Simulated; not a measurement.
Run report: Li$_{7}$H$_{8}$ (charge −1), geometry relaxation (part 2 of 2)

Continued. System: Li$_{7}$H$_{8}$ (defect cell, 15 atoms in the cell, total charge −1). Method: DFT PBE, scalar-relativistic, plane waves, PAW, no spin polarisation; cutoff 420 eV, 4×4×4 k-mesh, Gaussian smearing of 0.05 eV. The structure derives from an entry of the Crystallography Open Database. It belongs to a series of runs on one base structure; here: Li vacancy, atoms relaxed.

Geometry of the input (Å; fractional positions):
```
0.0000  4.0069  -4.0069
4.0069  4.0069  0.0000
4.0069  0.0000  -4.0069
Li -0.0000  0.5000  0.5000
Li 0.5000  0.0000  0.5000
Li 0.5000  0.5000  0.5000
Li -0.0000  0.0000  1.0000
Li 0.0000  0.5000  1.0000
Li 0.5000  0.0000  1.0000
Li 0.5000  0.5000  1.0000
H  0.2500  0.7500  0.2500
H  0.2500  0.2500  0.2500
H  0.7500  0.7500  0.2500
H  0.7500  0.2500  0.2500
H  0.2500  0.7500  0.7500
H  0.2500  0.2500  0.7500
H  0.7500  0.7500  0.7500
H  0.7500  0.2500  0.7500
```

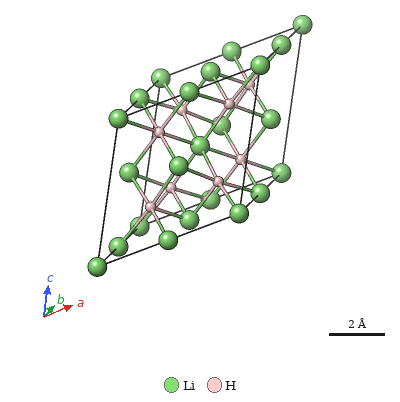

Fig. 1: The geometry at step 3 of the log (ball-and-stick view of the cell of the calculation, seen slightly off an axis).

```
SCF converged after 4 iterations
Free energy (F): -1563.147436 eV
Harris-Foulkes:  -1563.147436 eV  (|F-HF|=2.12e-9)
Internal energy: -1563.147436 eV  (E = F + TS)
E sigma→0 (E₀):  -1563.147436 eV
Fermi energy:    1.989278 eV
--- Per-component energies (eV) ---
  E_band       = -652.921597
  E_kinetic    = 272.610791
  E_local      = -954.822015  (includes V_loc(G=0)·N_el)
  E_nonlocal   = -220.163676
  E_hartree    = 273.474680
  E_xc         = -157.345155
  E_vxc        = -203.196717  (∫ρ·V_xc dr)
  E_paw        = -151.504471  (= ΣΔE_a)
  E_vpaw       = -94.290033  (= ΣTr[D̂ρ^β])
  E_aug_tail   = -0.009587  (compensation charges beyond the density's cutoff)
  E_ewald      = -625.388003
  E_smearing   = -0.000000  (= −TS)
  E_closure    = -0.000000  (closes the sum)
  E_deformation_potential = -10.841801  (in the stress; not in F)
  Σ components = -1563.147436   (vs F -1563.147436, Δ=0.00e0)
--- Forces (eV/Å), atoms counted from 1 ---
  atom   1  Li     0.00000000    -0.00000000    -0.00000000
  atom   2  Li     0.00000000     0.00000000    -0.00000000
  atom   3  Li     0.00000000    -0.00000000     0.00000000
  atom   4  Li     0.00000000    -0.00000000     0.00000000
  atom   5  Li     0.00000000     0.00000000    -0.00000000
  atom   6  Li     0.00000000    -0.00000000    -0.00000000
  atom   7  Li     0.00000000    -0.00000000    -0.00000000
  atom   8  H      0.00128824     0.00000000    -0.00000000
  atom   9  H      0.00000000    -0.00128824    -0.00000000
  atom  10  H      0.00000000    -0.00000000    -0.00000000
  atom  11  H      0.00000000    -0.00000000    -0.00128824
  atom  12  H      0.00000000     0.00000000     0.00128824
  atom  13  H      0.00000000     0.00000000     0.00000000
  atom  14  H      0.00000000     0.00128824     0.00000000
  atom  15  H     -0.00128824    -0.00000000    -0.00000000
  max |Σ_I F_I| component: 6.60e-19 eV/Å
--- Stress (GPa, compression-positive) ---
       -8.538423      -0.000000       0.000000
        0.000000      -8.538423      -0.000000
        0.000000       0.000000      -8.538423
  P = ⅓ Tr σ = -8.5384 GPa (-85.384 kbar)
--- Band table (eV; the first three rows and the last of 8) ---
  k-point 0: bands = ["-44.4300", "-44.3984", "-44.3984", "-44.3984", "-44.3844", "-44.3844", "-43.6385", "-5.2588", "-2.8914", "-2.1370", "-2.1370", "-2.1370", "-0.1176", "0.4681", "0.4681", "3.5108", "3.5108", "3.5108", "5.0262", "5.0262", "5.0262", "5.2508", "10.9626", "10.9626", "10.9626", "11.6870", "11.6870", "11.6870", "13.5962", "14.1346"]
  k-point 1: bands = ["-44.4253", "-44.4030", "-44.3964", "-44.3964", "-44.3865", "-44.3865", "-43.6386", "-4.9783", "-3.1380", "-2.3495", "-1.9424", "-1.9424", "-0.7877", "-0.1748", "-0.1748", "4.4981", "4.5309", "4.5309", "5.2645", "5.2645", "5.6451", "6.6543", "9.6796", "9.6796", "9.8510", "11.3805", "11.6007", "11.9009", "11.9009", "12.1397"]
  k-point 2: bands = ["-44.4142", "-44.4140", "-44.3914", "-44.3914", "-44.3914", "-44.3914", "-43.6388", "-4.2578", "-4.0899", "-1.9305", "-1.6351", "-1.5994", "-1.5994", "-0.8259", "-0.8259", "5.4152", "5.4152", "5.4482", "5.7844", "5.7844", "6.9315", "8.7675", "8.9610", "9.4572", "9.4572", "9.5425", "9.5425", "9.8289", "10.4915", "12.4280"]
  k-point 7: bands = ["-44.4096", "-44.4096", "-44.3991", "-44.3989", "-44.3883", "-44.3883", "-43.6388", "-3.5244", "-3.5244", "-3.5098", "-2.9602", "-1.0509", "-1.0509", "-0.9256", "-0.4989", "5.6900", "6.0866", "6.6287", "6.6287", "6.7697", "6.7697", "6.8561", "7.3001", "9.1678", "9.7748", "9.7748", "10.2764", "10.5326", "10.8808", "11.4909"]
--- Relaxed structure (4 steps of the walk, 3 accepted, 0 SCFs on fresh bases) ---
  F+E_penalty+E_count = -1563.14743603 eV   max|allowed force component| = 1.288e-3 eV/Å
  atoms:
    - { symbol: Li, position: [0.0, 0.5, 0.5] }
    - { symbol: Li, position: [0.5, 0.0, 0.5] }
    - { symbol: Li, position: [0.5, 0.5, 0.5] }
    - { symbol: Li, position: [0.0, 0.0, 1.0] }
    - { symbol: Li, position: [0.0, 0.5, 1.0] }
    - { symbol: Li, position: [0.5, 0.0, 1.0] }
    - { symbol: Li, position: [0.5, 0.5, 1.0] }
    - { symbol: H, position: [0.2610827902840461, 0.738917209715954, 0.23891720971595393] }
    - { symbol: H, position: [0.2610827902840462, 0.26108279028404624, 0.23891720971595382] }
    - { symbol: H, position: [0.75, 0.75, 0.25] }
    - { symbol: H, position: [0.7389172097159539, 0.26108279028404613, 0.23891720971595387] }
    - { symbol: H, position: [0.26108279028404624, 0.7389172097159538, 0.7610827902840462] }
    - { symbol: H, position: [0.25, 0.25, 0.75] }
    - { symbol: H, position: [0.7389172097159538, 0.7389172097159538, 0.7610827902840462] }
    - { symbol: H, position: [0.7389172097159538, 0.26108279028404624, 0.7610827902840462] }
```

Trajectory as extended XYZ (Å, eV, eV/Å), 4 frames, from step=1 to step=4:
```
15
Lattice="0.0000 4.0069 -4.0069 4.0069 4.0069 0.0000 4.0069 0.0000 -4.0069" Properties=species:S:1:pos:R:3:forces:R:3 step=1 energy=-1563.05839
Li    4.0069    2.0035   -2.0035    0.0000   0.0000   0.0000
Li    2.0035    2.0035   -4.0069    0.0000   0.0000   0.0000
Li    4.0069    4.0069   -4.0069    0.0000   0.0000   0.0000
Li    4.0069    0.0000   -4.0069    0.0000   0.0000   0.0000
Li    6.0104    2.0035   -4.0069    0.0000   0.0000   0.0000
Li    4.0069    2.0035   -6.0104    0.0000   0.0000   0.0000
Li    6.0104    4.0069   -6.0104    0.0000   0.0000   0.0000
H     4.0069    4.0069   -2.0035   -0.3284   0.0000   0.0000
H     2.0035    2.0035   -2.0035    0.0000   0.3284   0.0000
H     4.0069    6.0104   -4.0069    0.0000   0.0000   0.0000
H     2.0035    4.0069   -4.0069    0.0000   0.0000   0.3284
H     6.0104    4.0069   -4.0069    0.0000   0.0000  -0.3284
H     4.0069    2.0035   -4.0069    0.0000   0.0000   0.0000
H     6.0104    6.0104   -6.0104    0.0000  -0.3284   0.0000
H     4.0069    4.0069   -6.0104    0.3284   0.0000   0.0000
15
Lattice="0.0000 4.0069 -4.0069 4.0069 4.0069 0.0000 4.0069 0.0000 -4.0069" Properties=species:S:1:pos:R:3:forces:R:3 step=2 energy=-1563.00502 accepted=F
Li    4.0069    2.0035   -2.0035    0.0000   0.0000   0.0000
Li    2.0035    2.0035   -4.0069    0.0000   0.0000   0.0000
Li    4.0069    4.0069   -4.0069    0.0000   0.0000   0.0000
Li    4.0069    0.0000   -4.0069    0.0000   0.0000   0.0000
Li    6.0104    2.0035   -4.0069    0.0000   0.0000   0.0000
Li    4.0069    2.0035   -6.0104    0.0000   0.0000   0.0000
Li    6.0104    4.0069   -6.0104    0.0000   0.0000   0.0000
H     3.8119    4.0069   -2.0035    0.4587   0.0000   0.0000
H     2.0035    2.1985   -2.0035    0.0000  -0.4587   0.0000
H     4.0069    6.0104   -4.0069    0.0000   0.0000   0.0000
H     2.0035    4.0069   -3.8119    0.0000   0.0000  -0.4587
H     6.0104    4.0069   -4.2019    0.0000   0.0000   0.4587
H     4.0069    2.0035   -4.0069    0.0000   0.0000   0.0000
H     6.0104    5.8154   -6.0104    0.0000   0.4587   0.0000
H     4.2019    4.0069   -6.0104   -0.4587   0.0000   0.0000
15
Lattice="0.0000 4.0069 -4.0069 4.0069 4.0069 0.0000 4.0069 0.0000 -4.0069" Properties=species:S:1:pos:R:3:forces:R:3 step=3 energy=-1563.14692
Li    4.0069    2.0035   -2.0035    0.0000   0.0000   0.0000
Li    2.0035    2.0035   -4.0069    0.0000   0.0000   0.0000
Li    4.0069    4.0069   -4.0069    0.0000   0.0000   0.0000
Li    4.0069    0.0000   -4.0069    0.0000   0.0000   0.0000
Li    6.0104    2.0035   -4.0069    0.0000   0.0000   0.0000
Li    4.0069    2.0035   -6.0104    0.0000   0.0000   0.0000
Li    6.0104    4.0069   -6.0104    0.0000   0.0000   0.0000
H     3.9119    4.0069   -2.0035    0.0261   0.0000   0.0000
H     2.0035    2.0985   -2.0035    0.0000  -0.0261   0.0000
H     4.0069    6.0104   -4.0069    0.0000   0.0000   0.0000
H     2.0035    4.0069   -3.9119    0.0000   0.0000  -0.0261
H     6.0104    4.0069   -4.1020    0.0000   0.0000   0.0261
H     4.0069    2.0035   -4.0069    0.0000   0.0000   0.0000
H     6.0104    5.9154   -6.0104    0.0000   0.0261   0.0000
H     4.1020    4.0069   -6.0104   -0.0261   0.0000   0.0000
15
Lattice="0.0000 4.0069 -4.0069 4.0069 4.0069 0.0000 4.0069 0.0000 -4.0069" Properties=species:S:1:pos:R:3:forces:R:3 step=4 energy=-1563.14744
Li    4.0069    2.0035   -2.0035    0.0000   0.0000   0.0000
Li    2.0035    2.0035   -4.0069    0.0000   0.0000   0.0000
Li    4.0069    4.0069   -4.0069    0.0000   0.0000   0.0000
Li    4.0069    0.0000   -4.0069    0.0000   0.0000   0.0000
Li    6.0104    2.0035   -4.0069    0.0000   0.0000   0.0000
Li    4.0069    2.0035   -6.0104    0.0000   0.0000   0.0000
Li    6.0104    4.0069   -6.0104    0.0000   0.0000   0.0000
H     3.9181    4.0069   -2.0035    0.0013   0.0000   0.0000
H     2.0035    2.0923   -2.0035    0.0000  -0.0013   0.0000
H     4.0069    6.0104   -4.0069    0.0000   0.0000   0.0000
H     2.0035    4.0069   -3.9181    0.0000   0.0000  -0.0013
H     6.0104    4.0069   -4.0958    0.0000   0.0000   0.0013
H     4.0069    2.0035   -4.0069    0.0000   0.0000   0.0000
H     6.0104    5.9216   -6.0104    0.0000   0.0013   0.0000
H     4.0958    4.0069   -6.0104   -0.0013   0.0000   0.0000
```

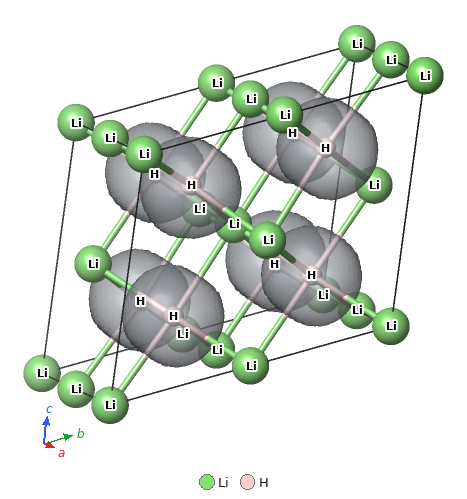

Fig. 2: Isosurface of the electron localisation function at 0.8 (grey), seen slightly off an axis. Core shells and regions of very low density are left out. Sticks mark near contacts. The outline is the calculation cell. Values along some short contacts: Li–H (1.91 Å): the ELF climbs to about 1 towards the hydrogen, as it does in any bond to H. Li–H (2.00 Å): the ELF climbs to about 1 towards the hydrogen. The fields are those of the smooth PAW valence density.

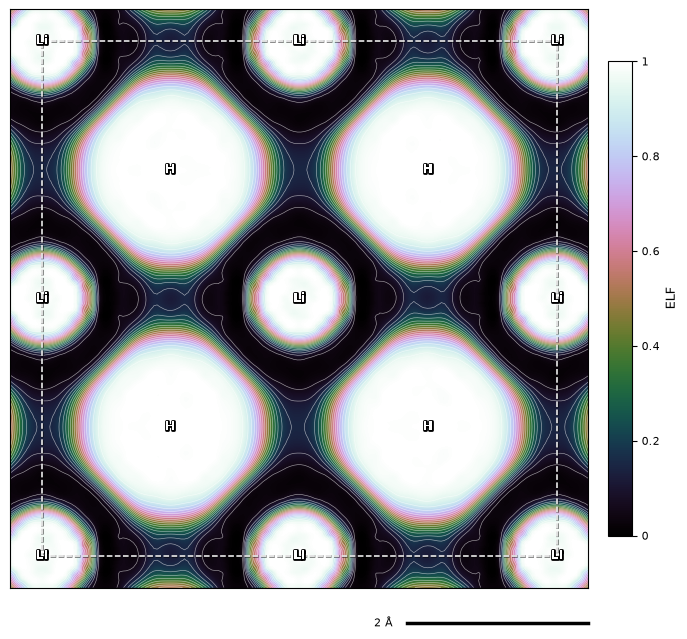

Fig. 3: Electron localisation function on the (110) plane of the calculation cell. The plane passes through Li and H nuclei. Li–H (2.00 Å): the ELF climbs to about 1 towards the hydrogen. The strong features right at Li lie inside the PAW spheres (semicore, d or f shells) and say nothing about bonding.

Key numbers:

| quantity | value |
| --- | --- |
| outcome | converged |
| electrons treated | 30 |
| free energy | −1563.1474 eV |
| Fermi energy | 1.989 eV |
| gap on the k-point mesh | 3.04 eV |
| pressure | −8.54 GPa |
| final volume | 128.67 Å³ |
| largest force (length of the vector) at the end | 0.001 eV/Å |
| wall time | 2.4 s (CPU time 8.3 s) |
| peak memory | 0.41 GiB |

Notes:

Warnings of the run: the SCF threshold is looser than advised for the printed stress.

Hardware: 4 threads of Arm Neoverse V1. The host was shared with other jobs. The program was a development build.
